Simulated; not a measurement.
# Run report: FePt, single-point calculation

System: FePt (2 atoms in the cell).
Method: DFT PBE, scalar-relativistic, plane waves, PAW, spin-polarised.

The structure derives from an entry of the Crystallography Open Database. It belongs to a series of runs on one base structure; here: strain -0.040 along x and y, -0.080 along z, atoms carried along. Figures and captions count atoms from 1; the log counts them from 0 in places.

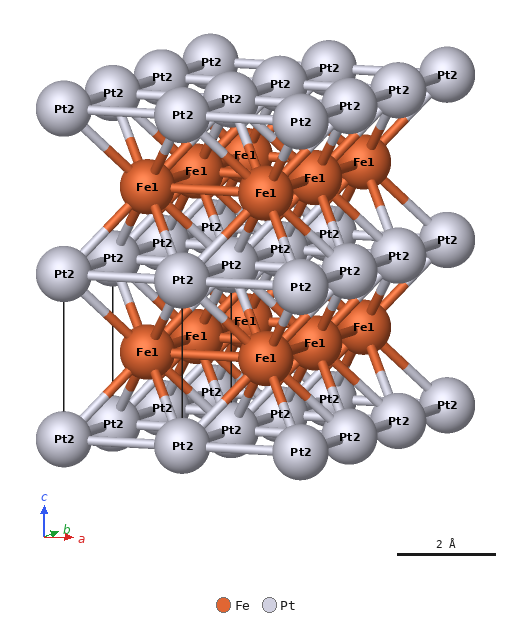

Fig. 1: The input geometry (ball-and-stick view of the cell of the calculation, repeated 2 × 3 × 2, seen slightly off an axis; atoms are numbered from 1 in the order of the input). Near neighbours in the crystal (not all of them lie inside the picture): Fe has 4 Fe at 2.61 Å and 8 Pt at 2.51 Å; Pt has 8 Fe at 2.51 Å and 4 Pt at 2.61 Å.

**Key numbers**

| quantity | value |
| --- | --- |
| outcome | converged |
| space group (tolerance 0.01 Å) | P4/mmm (123) |
| electrons treated | 34 |
| free energy | −17003.1827 eV |
| Fermi energy | 25.416 eV |
| gap on the k-point mesh | none (metallic) |
| net moment of the cell | 2.94 μB |
| integrated absolute moment | 3.05 μB |
| pressure | 59.58 GPa |
| largest force (length of the vector) | under 0.001 eV/Å |
| hardware | 1 thread of Oxide Virtual Turin-like (Zen 5), 32 GiB of memory available, shared host |
| wall time | 48 s |
| peak memory | 0.67 GiB |

**Notes**

Spin–orbit coupling is left out, which matters for Pt. The cell is under a pressure of 60 GPa at this level, so it is not at its volume of zero pressure.

**Input file**
```yaml
crystal:
  lattice:
    - [2.6127878408, 0.0, 0.0]
    - [0.0, 2.6127878408, 0.0]
    - [0.0, 0.0, 3.404]
  atoms:
    - { symbol: Fe, position: [0.5, 0.5, 0.5], spin: 3.27 }
    - { symbol: Pt, position: [0.0, 0.0, 0.0], spin: 0.45 }
basis:
  ecutwfc: 420
kpoints:
  mp_grid: { grid: [18, 18, 14] }
hamiltonian:
  xc: pbe
scf:
  occupations: { method: gaussian, width: 0.15 }
output:
  forces: true
  stress: true
  eigenvalues: true
  populations: true
  write_density: true
  write_potential: true
  elf: true
  volumetric_format: npy
magnetization:
  spin_polarized: true
```

Run as:
```bash
dft run input.yaml --threads 1 --pin off --max-ram 2560MiB --backend cpu --events-out ev --progress --plain --runs-dir out
```

**What the program printed**
```
Engine: dft, x86_64-unknown-linux-gnu
Pseudopotentials: kind: paw
Pseudopotential: Fe, paw, valence charge 16, recommended cutoff 420 eV (normal), Fe.paw
Pseudopotential: Pt, paw, valence charge 18, recommended cutoff 420 eV (normal), Pt.paw
Functional definition: PBE
  parameter kappa = 0.804
  parameter beta = 0.06672455060314922
  exchange = pbe_x(kappa = kappa, mu = beta*pi^2/3)
  correlation = pbe_c(beta = beta)
Crystal: 2 atoms, lattice volume = 23.238 Å³
Basis set: ecut = 420 eV, 455 PW (Γ), exchange–correlation on 36×36×48 points (8 copies of the dense FFT grid, shifted against one another)
Bands: 23, of which v1, the nominal top of the filled ones, is band 17 counted from 1 (16 counted from 0)
Symmetry: 16 space group operations
Space group: P4/mmm (ITA 123), of the structure as read, at distance tolerance 2.9e-5 Å
Magnetic group: BNS 123.339 (UNI 999), of the structure as read, at distance tolerance 2.9e-5 Å
k-points: 440 of 4536
Non-local potential: Fe, projectors of the file, l = 0: 3, l = 1: 2, l = 2: 3, l = 3: 1
Non-local potential: Pt, projectors of the file, l = 0: 3, l = 1: 2, l = 2: 2, l = 3: 1
PAW form: soft (Blöchl's): semilocal exchange-correlation on the pseudo side does not see the compensation charge
PAW one-centre angular grid: Fe, 590 points (default); XC on 64 Gauss nodes
PAW one-centre angular grid: Pt, 590 points (default); XC on 64 Gauss nodes
Initial density: superposition of atomic densities (chi_scale 0.1, normalization cell)
Starting moments: Σ|m| = 3.72 μB on 2 of 2 sites
Initial wavefunctions: pseudopotential atomic-orbital guess
Functional: x = pbe(κ = 0.804, μ = 0.2195149727645171), c = pbe(β = 0.06672455060314922)
SCF iter   1: F=—  HF=-17002.953795 eV  |F-HF|=—  |Δ(HF+E_count)|=         —  Δρ=6.61e-2 (↑6.61e-2 ↓5.86e-2)  dr2=2.61e0  dr2_m=2.57e-1  M=2.846 μB ∫|m|=2.884 μB  β_m=0.30  ethr=3.10e-3  ⟨swp⟩=4.7  Hψ=75156  notcnv=0
Mixer restart at iter 1: flushing history
preconditioner: auto → none  [metal: Δε(μ)=0.004 eV  Ē_g=11.079 eV  σ=0.150 eV  W_gap=0.01  n_scr=6 (ndim 8)  ℏωp=32.7 eV  f_vac=0.000  D(μ)=1.82/eV (n_scr^D=20)  sad-step TF]
SCF iter   2: F=—  HF=-17002.794267 eV  |F-HF|=—  |Δ(HF+E_count)|=   1.60e-1  Δρ=4.60e-2 (↑3.79e-2 ↓4.60e-2)  dr2=1.53e0  dr2_m=1.03e-1  M=2.875 μB ∫|m|=2.927 μB  β_m=0.59  ethr=3.10e-3  ⟨swp⟩=2.0  Hψ=31343  notcnv=0  defer=857
SCF iter   3: F=—  HF=-17003.602762 eV  |F-HF|=—  |Δ(HF+E_count)|=   8.08e-1  Δρ=5.96e-2 (↑5.96e-2 ↓4.78e-2)  dr2=2.51e0  dr2_m=1.15e-2  M=2.981 μB ∫|m|=3.060 μB  β_m=0.42  ethr=3.10e-3  ⟨swp⟩=3.3  Hψ=42720  notcnv=0  defer=868
SCF iter   4: F=—  HF=-17003.147379 eV  |F-HF|=—  |Δ(HF+E_count)|=   4.55e-1  Δρ=6.49e-3 (↑6.44e-3 ↓6.49e-3)  dr2=1.37e-2  dr2_m=3.08e-3  M=2.943 μB ∫|m|=3.033 μB  β_m=0.63  ethr=3.10e-3  ⟨swp⟩=2.8  Hψ=38658  notcnv=0  defer=932
SCF iter   5: F=—  HF=-17003.179577 eV  |F-HF|=—  |Δ(HF+E_count)|=   3.22e-2  Δρ=2.22e-3 (↑2.22e-3 ↓2.11e-3)  dr2=2.94e-3  dr2_m=2.33e-4  M=2.945 μB ∫|m|=3.046 μB  β_m=0.73  ethr=4.03e-5  ⟨swp⟩=2.2  Hψ=42052  notcnv=0  defer=886
SCF iter   6: F=—  HF=-17003.182388 eV  |F-HF|=—  |Δ(HF+E_count)|=   2.81e-3  Δρ=9.44e-4 (↑7.90e-4 ↓9.44e-4)  dr2=4.79e-4  dr2_m=3.32e-5  M=2.944 μB ∫|m|=3.049 μB  β_m=0.86  ethr=8.63e-6  ⟨swp⟩=2.0  Hψ=23308  notcnv=0  defer=886
SCF iter   7: F=—  HF=-17003.182753 eV  |F-HF|=—  |Δ(HF+E_count)|=   3.65e-4  Δρ=4.52e-4 (↑4.52e-4 ↓3.20e-4)  dr2=5.32e-5  dr2_m=2.12e-5  M=2.940 μB ∫|m|=3.047 μB  β_m=0.93  ethr=1.41e-6  ⟨swp⟩=2.2  Hψ=29805  notcnv=0  defer=886
SCF iter   8: F=—  HF=-17003.182718 eV  |F-HF|=—  |Δ(HF+E_count)|=   3.59e-5  Δρ=2.31e-4 (↑1.15e-4 ↓2.31e-4)  dr2=3.31e-5  dr2_m=1.85e-6  M=2.940 μB ∫|m|=3.047 μB  β_m=0.81  ethr=1.57e-7  ⟨swp⟩=2.0  Hψ=31982  notcnv=0  defer=886
SCF iter   9: F=—  HF=-17003.182720 eV  |F-HF|=—  |Δ(HF+E_count)|=   2.27e-6  Δρ=7.48e-5 (↑3.98e-5 ↓7.48e-5)  dr2=3.72e-6  dr2_m=1.30e-7  M=2.940 μB ∫|m|=3.047 μB  β_m=0.88  ethr=9.75e-8  ⟨swp⟩=1.7  Hψ=23304  notcnv=0  defer=886
SCF iter  10: F=—  HF=-17003.182720 eV  |F-HF|=—  |Δ(HF+E_count)|=   1.03e-7  Δρ=1.15e-5 (↑7.44e-6 ↓1.15e-5)  dr2=9.60e-8  dr2_m=2.75e-9  M=2.940 μB ∫|m|=3.047 μB  β_m=0.82  ethr=1.09e-8  ⟨swp⟩=2.1  Hψ=25713  notcnv=0  defer=886
SCF iter  11: F=-17003.182720 eV  HF=-17003.182720 eV  |F-HF|=3.75e-8  |Δ(HF+E_count)|=   1.39e-8  Δρ=8.77e-6 (↑3.57e-6 ↓8.77e-6)  dr2=4.05e-8  dr2_m=2.51e-9  M=2.940 μB ∫|m|=3.047 μB  ethr=2.82e-10  ⟨swp⟩=8.4  Hψ=116833  notcnv=0
SCF 1 converged in 11 iterations: F = -17003.182720 eV  dr2 = 4.05e-8
  greatest PAW one-centre occupation: 1.003 electrons in one spin orbital (limit 2), on the Fe atom at site 0 (counted from 0), in its partial waves of l = 1
```

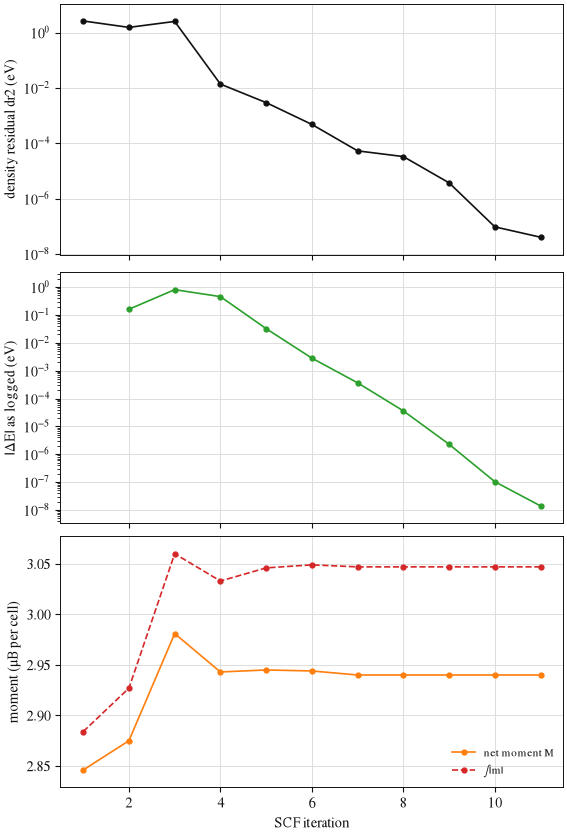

Fig. 2: Convergence of the self-consistent field: density residual dr2, size of the energy change and magnetic moment against the SCF iteration. The residual falls almost steadily, with no more than small rises. The net moment goes from 2.8 to 2.9 μB per cell.

```
SCF converged after 11 iterations
Magnetization: 2.9402 μB (18.4701 up, 15.5299 down)
Absolute magnetization: 3.0477 μB (∫|ρ↑−ρ↓|, with the PAW one-centre terms)
Spin contamination: 0.0545 ħ² per cell (⟨S²⟩ above its minimum at these occupations)
Per-site moments (μB) at R_I (Å): [(2.558702308564333, 1.0361991912990312), (0.40379656844013145, 1.0361991912990312)]
Free energy (F): -17003.182720 eV
Harris-Foulkes:  -17003.182720 eV  (|F-HF|=3.75e-8)
Internal energy: -17003.165465 eV  (E = F + TS)
E sigma→0 (E₀):  -17003.174093 eV
Entropy (-TS):   -0.017255 eV (-8.627 meV/atom)
Fermi energy:    25.416265 eV
--- Per-component energies (eV) ---
  E_band       = -220.001238
  E_kinetic    = 998.602133
  E_local      = -3211.405772  (includes V_loc(G=0)·N_el)
  E_nonlocal   = 420.127677
  E_hartree    = 1311.738870
  E_xc         = -383.953673
  E_vxc        = -460.461012  (∫ρ·V_xc dr)
  E_paw        = -10822.210334  (= ΣΔE_a)
  E_vpaw       = -590.346967  (= ΣTr[D̂ρ^β])
  E_aug_tail   = 0.001090  (compensation charges beyond the density's cutoff)
  E_ewald      = -5316.065456
  E_smearing   = -0.017255  (= −TS)
  E_closure    = 0.000000  (closes the sum)
  Σ components = -17003.182720   (vs F -17003.182720, Δ=0.00e0)
--- Forces (eV/Å), atoms counted from 1 ---
  atom   1  Fe     0.00000000    -0.00000000    -0.00000000
  atom   2  Pt    -0.00000000     0.00000000     0.00000000
  max |Σ_I F_I| component: 8.05e-29 eV/Å
--- Stress (GPa, compression-positive) ---
       55.541229      -0.000000       0.000000
       -0.000000      55.541229      -0.000000
        0.000000      -0.000000      67.666586
  P = ⅓ Tr σ = 59.5830 GPa (595.830 kbar)
--- Band table (eV; the first three rows and the last of 880) ---
  k-point 0 ↑: bands = ["-73.9196", "-63.2115", "-29.5009", "-29.1492", "-29.1492", "-28.0856", "-27.9937", "-27.9937", "14.2605", "17.5239", "17.6259", "21.2678", "21.2678", "22.4875", "23.0346", "23.8071", "25.0461", "25.4820", "25.4820", "28.6020", "37.4725", "37.4725", "38.3654"]
  k-point 1 ↑: bands = ["-73.9195", "-63.2115", "-29.4979", "-29.1482", "-29.1482", "-28.0906", "-27.9948", "-27.9948", "14.3387", "17.5719", "17.6517", "21.2988", "21.2988", "22.4409", "23.0565", "23.7688", "25.0191", "25.3873", "25.3873", "28.2476", "37.6549", "37.6549", "38.7596"]
  k-point 2 ↑: bands = ["-73.9194", "-63.2116", "-29.4893", "-29.1454", "-29.1454", "-28.1049", "-27.9978", "-27.9978", "14.5669", "17.7126", "17.7264", "21.3920", "21.3920", "22.3083", "23.1210", "23.6572", "24.9402", "25.1226", "25.1226", "27.3422", "38.1786", "38.1786", "39.7496"]
  k-point 439 ↓: bands = ["-73.6056", "-60.2109", "-28.1298", "-28.1298", "-27.7785", "-26.4435", "-26.4165", "-26.4165", "18.0112", "19.4807", "19.4807", "22.6634", "23.3241", "23.3241", "23.7190", "26.0859", "26.3883", "27.2473", "34.0439", "34.0439", "35.1958", "35.4105", "35.8399"]
--- Löwdin populations: 2 sites ---
  site symbol       q [e]    m [muB]
     0     Fe     15.7137     2.5588
     1     Pt     17.9059     0.4466
  spilling = 0.011190 (of n_electrons = 34.000000)
```

**File populations.tsv**
```
# site	symbol	l	j	q_up	q_dn
# orbitals = lowdin
# n_electrons = 34.000000
# spilling = 0.011190
0	Fe	0_3S	-	0.992312	0.992997
0	Fe	0_4S	-	0.421859	0.439469
0	Fe	1_3P	-	2.999028	2.998669
0	Fe	2_3D	-	4.723035	2.146282
1	Pt	0_5S	-	0.986410	0.986054
1	Pt	0_6S	-	0.502777	0.526663
1	Pt	1_5P	-	2.997338	2.996638
1	Pt	2_5D	-	4.689735	4.220286
```

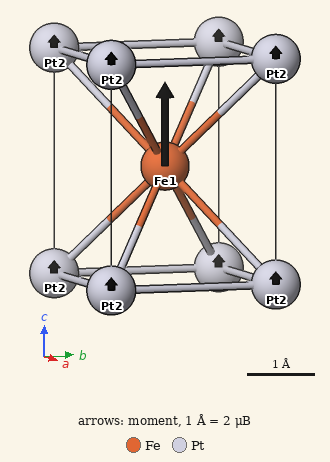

Fig. 3: Magnetic moments of the sites as black arrows (ball-and-stick view of the cell of the calculation, seen slightly off an axis; atoms are numbered from 1 in the order of the input); small moments hardly show. The run is collinear, so the axis drawn is arbitrary. Site moments: Fe1 (2.56 μB); Pt2 (0.40 μB). They are counted near the atoms and needn't add up to the moment of the cell.

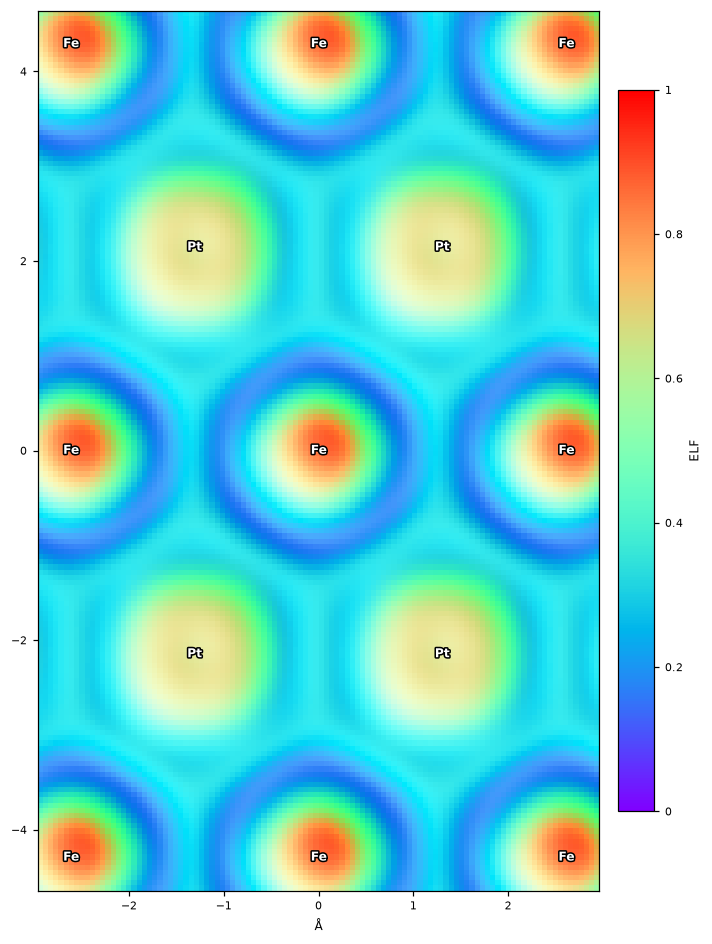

Fig. 4: Electron localisation function on the (101) plane of the conventional cell. The section cuts through Fe and Pt sites. Fe–Pt (2.51 Å): the ELF is about 0.30 at the midpoint (no shared electron pair). Fe–Fe (2.61 Å): the ELF is about 0.25 at the midpoint (no localised pair between them). Pt–Pt (2.61 Å): the ELF is about 0.30 at the midpoint (no localised pair between them). The strong features right at Fe and Pt lie inside the PAW spheres (semicore, d or f shells) and say nothing about bonding. The fields are those of the smooth PAW valence density.

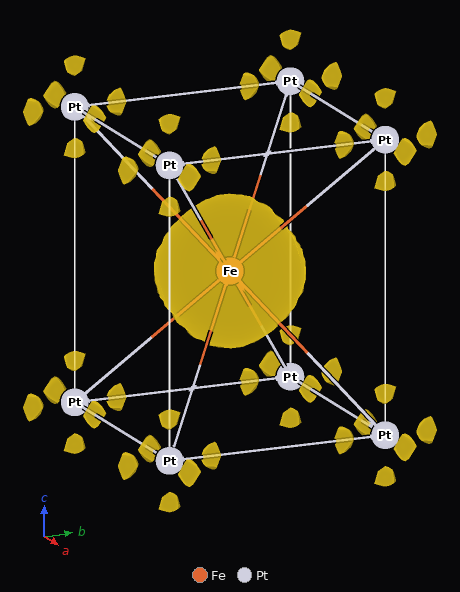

Fig. 5: Isosurfaces of the spin density at +0.2 (yellow) and −0.2 e/Å³ (cyan), seen slightly off an axis. Sticks mark near contacts. The outline is the cell set on symmetry axes. The cell of the calculation (2 atoms) carries 2.9 μB net. Only one sign reaches the isovalue.
